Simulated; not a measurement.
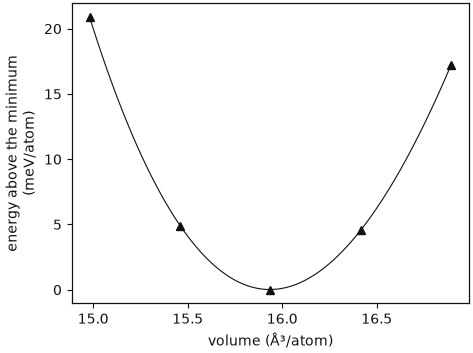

The plot gives the computed energy above the minimum against volume.

How it was computed, with an electronic-structure code: third-order Birch-Murnaghan fit to density functional energies at scaled volumes of the given relaxed cell, shape and atoms relaxed at each volume (as far as symmetry leaves them free); energies count from the fitted minimum; plane waves with PAW datasets, Γ-centred k mesh. Level: PBE, no spin polarisation.

For which of these solids was it computed?
A. C, Fd-3m (No. 227)
B. TiAl₃, I4/mmm (No. 139)
C. Nb, Im-3m (No. 229)
D. Ga₃Sb, I4/mmm (No. 139)

Answer. B, TiAl₃: energy above the minimum from 0.0 meV/atom to 20.9 meV/atom, V0 15.93 Å³/atom, B0 106 GPa. The others give: Ga₃Sb, energy above the minimum from 0.0 meV/atom to 12.7 meV/atom, V0 22.05 Å³/atom, B0 45.3 GPa; Nb, energy above the minimum from 0.0 meV/atom to 37.3 meV/atom, V0 18.15 Å³/atom, B0 168 GPa; C, energy above the minimum from 0.0 meV/atom to 30.6 meV/atom, V0 5.695 Å³/atom, B0 432 GPa.

Timing: 20 of the runs behind this took 0.5 s to 3.4 min of wall time each (median 19 s), on 1 to 4 threads of various AMD EPYC, Arm Neoverse and Intel Xeon processors. The hosts were shared with other jobs. The program was a development build.
